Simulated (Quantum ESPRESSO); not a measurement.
## Single-point calculation, with input and output: Co (part 3 of 3)

The same run, continued: Co (4 atoms in the cell); Kohn-Sham DFT of a periodic cell, LDA, GBRV 1.5 LDA, spin-polarised (Quantum ESPRESSO 7.5); cutoff 761.92 eV, 10×10×3 k-mesh, fermi-dirac of 0.05 eV, collinear spins. The structure derives from a Materials Project entry. The volume is scaled by 1.06.

Geometry of the input (Å; fractional positions):
```
2.5190  0.0000  0.0000
-1.2595  2.1815  0.0000
0.0000  0.0000  8.2469
Co 0.6667  0.3333  0.7500
Co 0.0000  0.0000  0.5000
Co 0.3333  0.6667  0.2500
Co 0.0000  0.0000  0.0000
```

### Log, continued
```
   -75.9906 -75.9736 -75.9649 -75.9479 -39.8583 -39.7698 -39.7527 -39.6974
   -39.6665 -39.6549 -39.6451 -39.6418 -39.6187 -39.6177 -39.6007 -39.5913
     9.7655  11.7638  11.7712  13.8913  15.1351  15.1506  15.4180  15.5946
    15.8593  15.8817  16.3333  16.4753  16.6555  16.7700  16.8061  16.9133
    17.0014  17.0174  17.6552  17.7953  18.0849  18.1271  18.3094  21.0303
    24.0931  31.8423  32.5711  32.7188  33.8970  34.0087  36.0479  38.1417

          k = 0.0000 0.2309 0.1018 (  2173 PWs)   bands (ev):

   -75.9878 -75.9806 -75.9579 -75.9506 -39.8453 -39.8100 -39.7154 -39.6879
   -39.6853 -39.6649 -39.6415 -39.6317 -39.6257 -39.6076 -39.6048 -39.5949
    10.0088  10.7104  12.9299  13.7094  15.0121  15.0255  15.4632  15.6477
    15.8819  15.9934  16.2918  16.4782  16.5283  16.6562  16.7893  16.9123
    17.1295  17.2353  17.4769  17.5556  18.0016  18.2224  18.8830  20.0297
    25.8210  28.9788  32.1500  32.8204  35.2201  36.3743  36.5867  36.9570

          k = 0.0000 0.3464 0.0000 (  2186 PWs)   bands (ev):

   -75.9755 -75.9631 -75.9543 -75.9420 -39.8310 -39.8061 -39.7974 -39.7625
   -39.7416 -39.6815 -39.6669 -39.6573 -39.6365 -39.6355 -39.6173 -39.6050
    11.2222  12.7103  12.7202  14.2175  14.6027  14.9745  15.0835  15.2824
    15.9023  16.0545  16.2432  16.3554  16.6080  16.9985  17.0566  17.4356
    17.5741  17.6277  17.8382  17.9390  18.3555  18.4211  18.4510  23.0590
    24.3330  27.8788  29.8810  29.9917  33.5201  33.7119  33.8129  35.2144

          k = 0.0000 0.3464 0.1018 (  2162 PWs)   bands (ev):

   -75.9734 -75.9679 -75.9495 -75.9440 -39.8301 -39.8175 -39.7864 -39.7575
   -39.7377 -39.7031 -39.6628 -39.6515 -39.6396 -39.6228 -39.6205 -39.6092
    11.4133  11.9506  13.5032  14.0818  14.5403  14.7037  15.3438  15.3726
    15.8687  16.0116  16.3286  16.4448  16.5356  16.6915  17.3257  17.4915
    17.5196  17.6501  17.7680  17.7822  18.0657  18.2643  19.5870  21.2871
    26.5497  28.0348  28.9317  30.0929  31.6165  33.2559  34.1918  35.2745

          k = 0.0000 0.4619 0.0000 (  2156 PWs)   bands (ev):

   -75.9621 -75.9546 -75.9458 -75.9384 -39.8634 -39.8605 -39.8146 -39.8029
   -39.7665 -39.6979 -39.6842 -39.6577 -39.6509 -39.6499 -39.6343 -39.6164
    12.6717  13.1768  13.2782  14.0510  14.4429  14.6429  14.7934  15.5118
    15.7555  16.1776  16.3214  16.9462  17.0938  17.1112  17.4607  18.0932
    18.1739  18.2087  18.2448  18.3124  18.3950  18.6434  18.9801  23.2119
    24.9455  25.7461  27.0074  27.4365  31.5676  32.1066  32.2761  35.6306

          k = 0.0000 0.4619 0.1018 (  2170 PWs)   bands (ev):

   -75.9607 -75.9573 -75.9432 -75.9397 -39.8597 -39.8483 -39.8331 -39.8175
   -39.7400 -39.7086 -39.6797 -39.6673 -39.6514 -39.6392 -39.6334 -39.6210
    12.7534  12.9624  13.5358  13.9153  14.2939  14.4362  15.2268  15.5380
    16.0267  16.2584  16.2927  16.6203  16.7177  17.0834  17.6316  18.0349
    18.1141  18.1790  18.1949  18.2770  18.3452  18.4634  20.2261  22.0318
    25.0408  25.4275  27.9476  28.4372  30.2363  31.7561  32.6954  33.8728

          k = 0.0000-0.5774 0.0000 (  2164 PWs)   bands (ev):

   -75.9563 -75.9514 -75.9425 -75.9376 -39.8823 -39.8819 -39.8342 -39.8265
   -39.7300 -39.7222 -39.6907 -39.6567 -39.6564 -39.6553 -39.6412 -39.6209
    13.1163  13.2350  13.6929  13.8902  14.4373  14.4568  14.7152  15.6177
    15.6295  16.1092  16.4290  17.0987  17.1087  17.7199  18.3037  18.3188
    18.3339  18.3822  18.4457  18.4582  18.4587  18.6607  20.5005  20.9033
    24.6008  24.6489  27.6266  28.0448  29.4832  30.0898  31.7147  35.1643

          k = 0.0000-0.5774 0.1018 (  2160 PWs)   bands (ev):

   -75.9553 -75.9530 -75.9409 -75.9386 -39.8744 -39.8733 -39.8464 -39.8417
   -39.7195 -39.7144 -39.6861 -39.6733 -39.6571 -39.6483 -39.6384 -39.6256
    13.2454  13.3247  13.6053  13.6464  14.2218  14.3181  15.2456  15.5742
    16.1610  16.2322  16.4032  16.5831  17.0262  17.4148  17.6846  18.1532
    18.3263  18.3490  18.4400  18.4525  19.0979  19.4288  20.4322  20.7163
    24.7578  24.7939  26.8720  26.9968  31.0667  31.3832  32.1505  33.3650

          k = 0.1000 0.1732 0.0000 (  2181 PWs)   bands (ev):

   -75.9942 -75.9763 -75.9675 -75.9495 -39.8666 -39.7641 -39.7433 -39.6775
   -39.6488 -39.6480 -39.6427 -39.6261 -39.6171 -39.6105 -39.5964 -39.5924
     9.4462  11.5142  11.5218  13.7367  15.2230  15.3720  15.4560  15.6978
    15.8655  15.8901  16.4327  16.4451  16.5378  16.5658  16.8035  16.8973
    16.9197  17.0690  17.6214  17.8016  17.8892  18.0538  18.3526  20.5324
    24.0500  32.4252  32.4358  34.0811  34.3708  35.6392  36.1657  36.5260

          k = 0.1000 0.1732 0.1018 (  2179 PWs)   bands (ev):

   -75.9913 -75.9837 -75.9601 -75.9524 -39.8516 -39.8108 -39.6978 -39.6726
   -39.6609 -39.6597 -39.6375 -39.6241 -39.6162 -39.6092 -39.5981 -39.5951
     9.6968  10.4212  12.7307  13.5413  15.1280  15.2109  15.5216  15.7232
    15.9169  15.9898  16.3271  16.3902  16.5311  16.6181  16.7047  16.7638
    17.0878  17.2276  17.4861  17.5008  17.9874  18.1969  18.7157  19.6972
    25.6673  28.7848  34.2679  34.5365  35.0496  35.3917  36.2387  37.5373

          k = 0.1000 0.2887 0.0000 (  2171 PWs)   bands (ev):

   -75.9808 -75.9668 -75.9580 -75.9439 -39.8351 -39.7894 -39.7798 -39.7336
   -39.7148 -39.6716 -39.6705 -39.6444 -39.6384 -39.6310 -39.6094 -39.6093
    10.6825  12.4374  12.4453  14.2849  14.7733  15.0103  15.2951  15.2977
    15.6770  15.6940  16.3463  16.3998  16.4806  16.8707  16.9183  17.2406
    17.4647  17.5191  17.7004  17.9607  18.0650  18.3438  18.5641  22.3466
    24.3080  29.9025  31.8861  31.9548  32.4880  33.3260  33.4029  34.6817

          k = 0.1000 0.2887 0.1018 (  2167 PWs)   bands (ev):

   -75.9785 -75.9724 -75.9524 -75.9462 -39.8295 -39.8122 -39.7545 -39.7275
   -39.7210 -39.6951 -39.6577 -39.6468 -39.6351 -39.6260 -39.6132 -39.6087
    10.9003  11.5227  13.4290  14.1273  14.7127  14.8639  15.2377  15.4087
    15.6956  15.8185  16.2562  16.3658  16.5656  16.7915  17.0118  17.1986
    17.3637  17.5141  17.7408  17.7741  18.0468  18.2454  19.3841  20.8898
    26.3615  29.4795  30.3212  30.9418  32.6423  33.2735  33.8147  35.3902

          k = 0.1000 0.4041 0.0000 (  2154 PWs)   bands (ev):

   -75.9664 -75.9572 -75.9484 -75.9393 -39.8396 -39.8329 -39.7879 -39.7867
   -39.7785 -39.6889 -39.6882 -39.6669 -39.6562 -39.6412 -39.6273 -39.6250
    12.2103  13.1923  13.2219  14.2783  14.4838  14.8585  14.9534  15.2259
    15.7954  16.0688  16.1844  16.3266  16.4942  17.0381  17.2439  17.5179
    17.9962  18.0266  18.1812  18.2696  18.4396  18.8925  18.9681  24.3947
    24.4158  26.5443  28.3562  28.4841  30.8446  33.0872  33.3461  33.5518

          k = 0.1000 0.4041 0.1018 (  2157 PWs)   bands (ev):

   -75.9648 -75.9606 -75.9451 -75.9409 -39.8391 -39.8222 -39.8155 -39.7914
   -39.7456 -39.7095 -39.6792 -39.6706 -39.6550 -39.6402 -39.6285 -39.6224
    12.3457  12.7135  13.7038  14.1403  14.4409  14.6498  15.1957  15.3131
    15.8451  15.9497  16.2579  16.4206  16.4581  16.7395  17.4558  17.5530
    17.7693  17.9956  18.1067  18.3072  18.4507  18.4791  20.2157  22.1078
    26.2087  26.7872  28.2748  29.6037  31.1092  31.3106  31.7742  32.2289

          k = 0.1000 0.5196 0.0000 (  2170 PWs)   bands (ev):

   -75.9563 -75.9514 -75.9425 -75.9376 -39.8696 -39.8696 -39.8225 -39.8156
   -39.7461 -39.7113 -39.7017 -39.6804 -39.6622 -39.6427 -39.6426 -39.6348
    13.2220  13.3872  13.6903  14.0906  14.5448  14.5498  14.7409  15.4702
    15.5592  16.0502  16.4254  16.5611  17.1242  17.2504  17.3117  18.1225
    18.1601  18.2188  18.3470  18.4493  19.1276  19.7712  20.1213  22.1912
    25.0108  25.1069  27.3464  27.8070  29.8692  30.4088  31.0559  32.6942

          k = 0.1000 0.5196 0.1018 (  2165 PWs)   bands (ev):

   -75.9553 -75.9530 -75.9409 -75.9386 -39.8641 -39.8596 -39.8360 -39.8299
   -39.7292 -39.7140 -39.6927 -39.6828 -39.6661 -39.6543 -39.6377 -39.6328
    13.2988  13.4390  13.6505  13.9239  14.2999  14.4511  15.2020  15.5625
    15.8319  15.9967  16.3508  16.4966  16.8384  16.9443  17.6771  17.9977
    18.1286  18.1874  18.3047  18.4254  19.3082  19.5762  20.8436  21.8299
    24.8042  25.0242  27.0251  28.0697  30.1716  30.6147  31.3086  32.2259

          k = 0.2000 0.3464 0.0000 (  2154 PWs)   bands (ev):

   -75.9680 -75.9583 -75.9494 -75.9397 -39.8191 -39.8134 -39.8020 -39.7718
   -39.7655 -39.7023 -39.6760 -39.6712 -39.6600 -39.6483 -39.6354 -39.6241
    12.0385  13.2648  13.2730  14.4514  14.6214  14.7700  15.1647  15.2877
    15.5107  15.5312  16.0856  16.1854  16.4736  16.8220  17.1506  17.5377
    17.6395  18.0532  18.1131  18.2902  18.5709  18.9394  19.1443  24.1741
    24.8600  28.2065  28.4385  30.3544  30.4807  30.8027  30.8506  34.1758

          k = 0.2000 0.3464 0.1018 (  2166 PWs)   bands (ev):

   -75.9663 -75.9619 -75.9458 -75.9414 -39.8239 -39.8158 -39.7977 -39.7774
   -39.7449 -39.7112 -39.6818 -39.6711 -39.6627 -39.6527 -39.6274 -39.6226
    12.1992  12.6464  13.8806  14.2992  14.7087  14.8518  14.9750  15.1230
    15.6206  15.6507  16.1121  16.1558  16.5657  16.7882  17.1159  17.3500
    17.6400  18.0075  18.2145  18.2748  18.5274  18.5635  20.2676  22.1089
    27.2846  28.4066  28.6980  29.4074  29.5560  30.8721  32.1094  32.4890

          k = 0.2000 0.4619 0.0000 (  2155 PWs)   bands (ev):

   -75.9564 -75.9514 -75.9425 -75.9376 -39.8427 -39.8415 -39.8030 -39.7927
   -39.7701 -39.7287 -39.7013 -39.6969 -39.6742 -39.6679 -39.6440 -39.6373
    13.3865  13.7634  13.8401  14.4136  14.4247  14.7092  15.0630  15.2219
    15.5370  15.6735  15.9106  16.1617  16.5524  16.9745  17.3693  17.5816
    17.7917  18.1971  18.3682  18.3698  19.5540  20.3451  20.4558  24.1756
    25.8956  26.2430  26.9771  27.5982  27.9553  29.6891  29.8163  32.3607

          k = 0.2000 0.4619 0.1018 (  2160 PWs)   bands (ev):

   -75.9554 -75.9530 -75.9409 -75.9385 -39.8388 -39.8325 -39.8165 -39.8103
   -39.7437 -39.7291 -39.7023 -39.6939 -39.6860 -39.6716 -39.6392 -39.6364
    13.4471  13.6048  14.0003  14.2331  14.5249  14.7889  14.9309  15.1748
    15.6612  15.7767  15.9356  16.1066  16.6030  16.8094  17.3869  17.5379
    17.7980  18.1204  18.3816  18.4495  19.5817  19.7705  21.6420  23.2827
    25.4511  25.8741  27.4048  28.1148  28.7239  29.5482  30.8172  31.2766

          k = 0.2000 0.5774 0.0000 (  2166 PWs)   bands (ev):

   -75.9511 -75.9487 -75.9399 -75.9376 -39.8533 -39.8514 -39.8088 -39.8052
   -39.7554 -39.7355 -39.7184 -39.7123 -39.6757 -39.6717 -39.6567 -39.6364
    13.7740  13.8171  14.2088  14.4212  14.5407  14.6932  14.9273  15.2158
    15.2352  15.8128  15.8749  16.4320  16.5964  17.1919  17.2871  17.9154
    17.9830  18.0815  18.2675  18.3336  20.6882  21.5537  21.6141  22.1141
    24.8718  24.9466  26.5869  28.4248  28.7556  29.2250  29.9289  30.1618

          k = 0.2000 0.5774 0.1018 (  2156 PWs)   bands (ev):

   -75.9506 -75.9494 -75.9392 -75.9381 -39.8465 -39.8461 -39.8187 -39.8182
   -39.7422 -39.7405 -39.7177 -39.6980 -39.6886 -39.6742 -39.6490 -39.6412
    13.8789  13.8961  14.1208  14.1837  14.4460  14.6813  15.0246  15.2696
    15.5615  15.7956  15.8543  16.2278  16.6791  16.9049  17.5335  17.7409
    18.0596  18.1482  18.2412  18.3527  20.8133  21.1438  21.9138  22.0684
    25.2042  25.2923  26.6817  27.3207  27.8780  28.2068  30.9451  32.0855

          k = 0.3000 0.5196 0.0000 (  2142 PWs)   bands (ev):

   -75.9487 -75.9477 -75.9389 -75.9379 -39.8296 -39.8266 -39.8059 -39.7850
   -39.7756 -39.7729 -39.7268 -39.7136 -39.6998 -39.6761 -39.6660 -39.6344
    14.2721  14.3319  14.3397  14.3946  14.5450  14.5712  15.0185  15.0682
    15.3579  15.4508  15.8016  15.8538  16.8306  16.9024  17.4895  17.6466
    17.8258  18.1126  18.2067  18.2289  21.2070  22.3501  22.6116  23.7039
    23.8253  25.3422  26.0946  26.3305  27.1985  29.0900  29.7172  31.7608

          k = 0.3000 0.5196 0.1018 (  2153 PWs)   bands (ev):

   -75.9485 -75.9480 -75.9386 -75.9381 -39.8269 -39.8183 -39.8183 -39.7939
   -39.7655 -39.7626 -39.7382 -39.7281 -39.6842 -39.6742 -39.6591 -39.6430
    14.2879  14.3108  14.3458  14.3628  14.6386  14.6623  14.8611  14.8662
    15.5535  15.6175  15.7459  15.8024  16.8378  16.8791  17.4006  17.4810
    17.9522  18.1215  18.2670  18.2775  21.3152  21.7123  23.3620  23.6879
    24.0774  24.7839  25.9056  26.3282  28.0129  28.4425  29.8590  30.0280

     the Fermi energy is    17.1440 ev

!    total energy              =   -1193.34336655 Ry
     estimated scf accuracy    <          1.7E-10 Ry
     smearing contrib. (-TS)   =      -0.00204517 Ry
     internal energy E=F+TS    =   -1193.34132137 Ry

     The total energy is F=E-TS. E is the sum of the following terms:
     one-electron contribution =    -637.07686567 Ry
     hartree contribution      =     359.21051597 Ry
     xc contribution           =    -128.82293411 Ry
     ewald contribution        =    -786.65203757 Ry

     total magnetization       =     6.72 Bohr mag/cell
     absolute magnetization    =     7.25 Bohr mag/cell

     convergence has been achieved in  14 iterations

     Forces acting on atoms (cartesian axes, Ry/au):

     atom    1 type  1   force =     0.00000000    0.00000000   -0.00000000
     atom    2 type  1   force =    -0.00000000   -0.00000000   -0.00000000
     atom    3 type  1   force =     0.00000000    0.00000000    0.00000000
     atom    4 type  1   force =    -0.00000000   -0.00000000    0.00000000

     Total force =     0.000000     Total SCF correction =     0.000000

     Computing stress (Cartesian axis) and pressure

          total   stress  (Ry/bohr**3)                   (kbar)     P=     -242.54
  -0.00158907  -0.00000000   0.00000000         -233.76       -0.00        0.00
   0.00000000  -0.00158907   0.00000000            0.00     -233.76        0.00
   0.00000000   0.00000000  -0.00176814            0.00        0.00     -260.10

=------------------------------------------------------------------------------=
   JOB DONE.
=------------------------------------------------------------------------------=
```

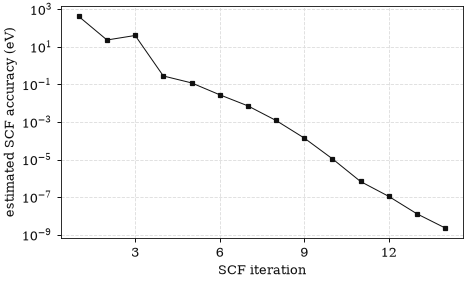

**Figure 1.** Convergence of the self-consistent field: estimated SCF accuracy against the iteration. The field takes 14 iterations in all.

Timing: the LDA single point behind this (4 atoms in its input) took 62 s (wall time) on 2 MPI ranks of Arm Neoverse V2. Launch command: `OMP_NUM_THREADS=1 mpirun -n 2 pw.x -nk 2 -in pw.in > pw.out`. The host was shared with other jobs.
